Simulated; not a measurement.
HfO$_{2}$

Input

```
crystal:
  lattice:
    - [0.0, 2.5488057606, 2.5488057606]
    - [2.5488057606, 0.0, 2.5488057606]
    - [2.5488057606, 2.5488057606, 0.0]
  atoms:
    - { symbol: Hf, position: [0.0, 0.0, 0.0] }
    - { symbol: O, position: [0.25, 0.25, 0.25] }
    - { symbol: O, position: [0.75, 0.75, 0.75] }
basis:
  ecutwfc: 420
kpoints:
  mp_grid: { grid: [6, 6, 6] }
  band_path:
    path:
      - [[0.0, 0.0, 0.0], [0.5, 0.0, 0.5], [0.625, 0.25, 0.625]]
      - [[0.375, 0.375, 0.75], [0.0, 0.0, 0.0], [0.5, 0.5, 0.5], [0.5, 0.25, 0.75], [0.5, 0.0, 0.5]]
    npoints: 4
hamiltonian:
  xc: pbe0
scf:
  occupations: { method: gaussian, width: 0.02 }
output:
  forces: true
  stress: true
  eigenvalues: true
  populations: true
  dos: { projected: true, de: 0.02 }
  bader: false
  write_density: true
  write_potential: true
  elf: true
  volumetric_format: npy
```

Launched as:

```sh
dft run input.yaml --threads 2 --pin off --max-ram 5120MiB --backend cpu --events-out ev --progress --plain --runs-dir out
```

Below, planes, directions and counts refer to the conventional cell (a = 5.10 Å, b = 5.10 Å, c = 5.10 Å, α = 90.00°, β = 90.00°, γ = 90.00°).

Space group Fm-3m; computed pressure about −6 GPa in this cell.

Theory: DFT PBE0, scalar-relativistic, plane waves, PAW.

The density is the valence pseudo-density of a PAW calculation; it isn't the true density close to the nuclei.

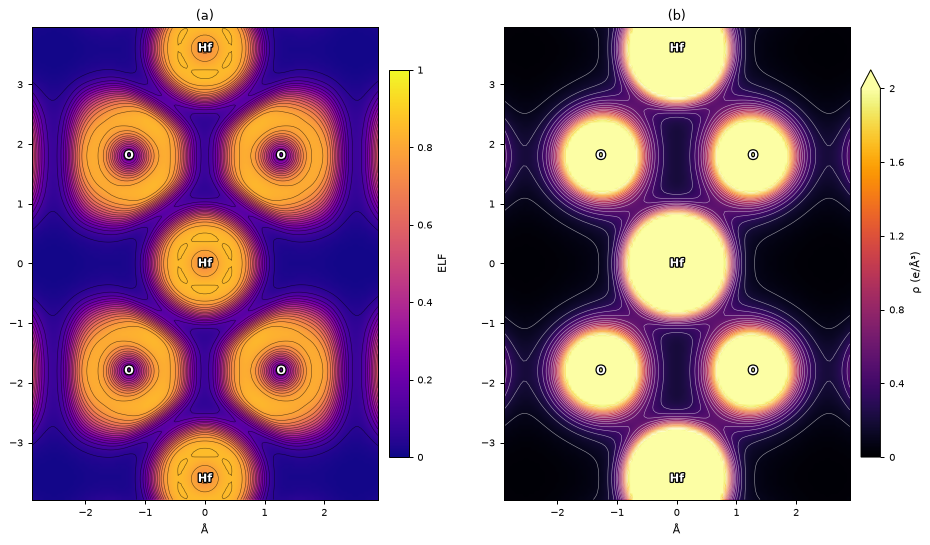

Figure 1. (a) ELF; (b) valence charge density (pseudo) on the (101) plane of the conventional cell.

Q: What does the map show?

A:
- The section cuts through Hf and O sites.
- Hf–O (2.21 Å): ρ is about 0.55 e/Å³ halfway; the ELF peaks at about 0.85 in the valence shell of O, 0.6 Å from its nucleus, and drops to about 0.15 between the two atoms (no shared electron pair shows on this line).
- Between the atoms the lowest density in this plane is 0.02 e/Å³.
- The features right at Hf lie inside the PAW spheres, where the map follows smoothed inner orbitals and isn't to be read closely.

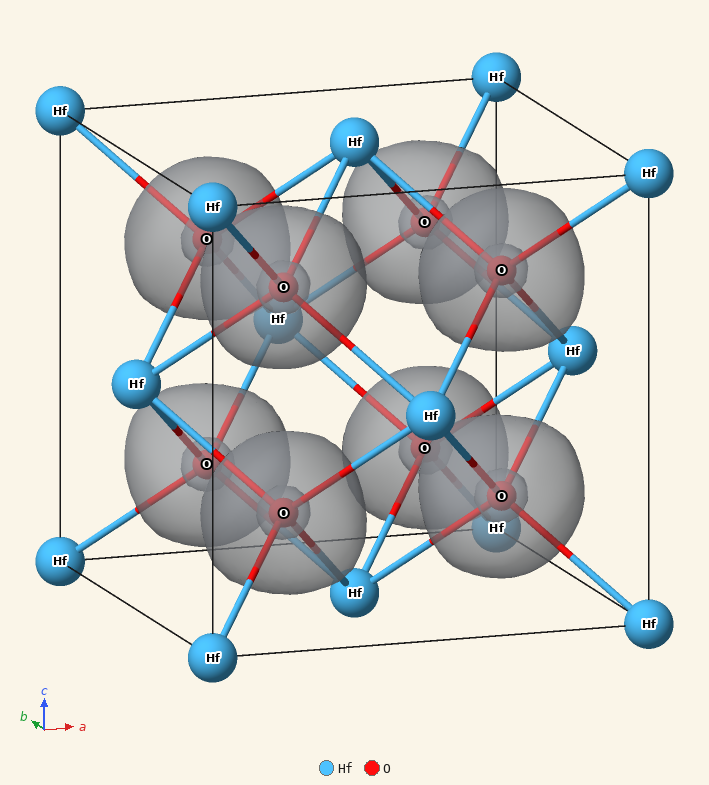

Figure 2. Isosurface of the ELF at 0.6 (grey), seen slightly off an axis. Only the valence region is drawn (cores and ρ < 0.01 e/Å³ removed). Sticks mark near contacts.

Q: Where are the electrons localised?

A: At this value the surface marks out eight regions wrapped around O (the valence shell of each), counted in one cell of 12 atoms. Regions shared between cells count once.

Q: Metal or insulator at this level of theory?

A: It is gapped, with a Kohn–Sham gap of 6.1 eV on the k-point mesh (the band edges may lie off the mesh, which would make the gap smaller).

Run time: the PBE0 single point behind this (3 atoms in its input) took 1.8 min of wall time on 2 threads of Intel Xeon Platinum 8488C (Sapphire Rapids), with a peak memory of 1.2 GiB. The host was shared with other jobs. The program was a development build.
